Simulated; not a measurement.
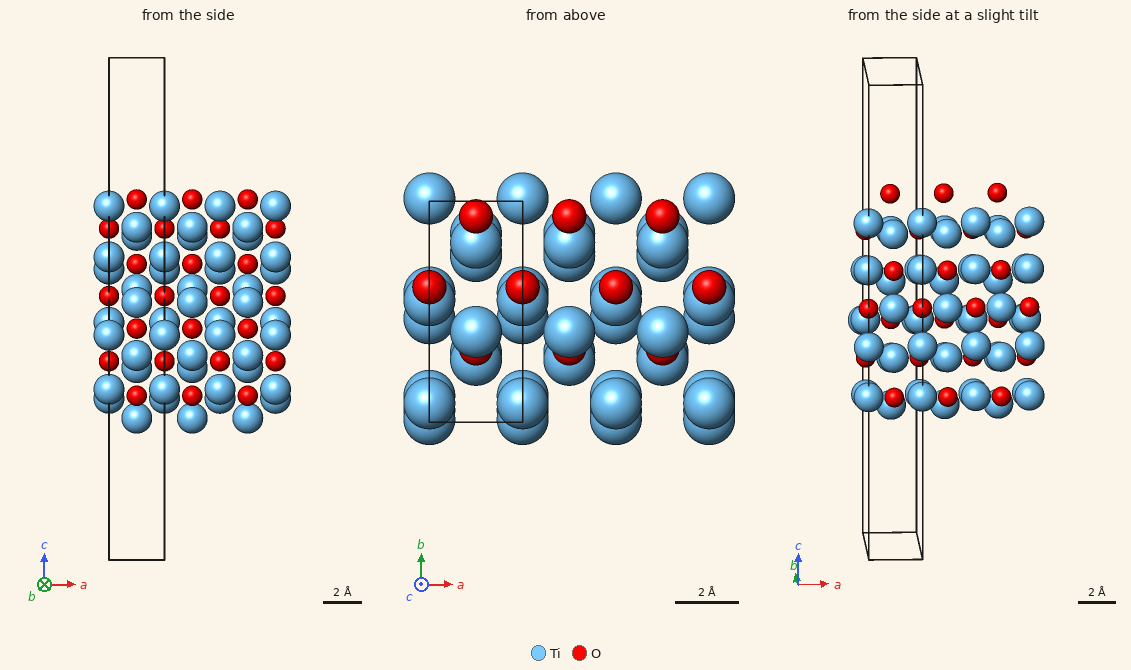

A spheres-only picture of a periodic slab, seen from the side, from above and from the side at a slight tilt. The surface normal points up in side views; the box is the simulation cell. 3×1 cells are drawn in the plane, with atoms at the edges repeated.

The cell holds 14 Ti, 7 O. The slab was cut from bulk Ti2O (P-3m1).

> How far apart are the outermost atoms along the normal?

About 12 Å from the lowest to the highest atom, with about 15 Å of vacuum to the next image.

> What is the orientation of the surface?

(1 0 2).

Level of theory and settings: DFT PBE, scalar-relativistic, plane waves, PAW, plane waves up to 420 eV, 12×5×1 k-mesh, Gaussian smearing of 0.1 eV, no spin polarisation.

> How large is the work function at the top and at the bottom?

3.86 eV at the top and 3.13 eV at the bottom.

The cell started as a structure as deposited in the Crystallography Open Database, from which, or from its relaxed cell, a slab was cut. The atoms were relaxed in a fixed cell with the program, DFT PBE, scalar-relativistic, plane waves, PAW.

Run time: the PBE relaxation behind this (21 atoms in its input) took 8 min of wall time on 4 threads of Arm Neoverse V2, with a peak memory of 2.3 GiB. The command was `dft run input.yaml --threads 4 --pin off --max-ram 10240MiB --backend cpu --events-out ev --progress --plain --runs-dir out`. The host was shared, so the time is rough. The program was a development build.
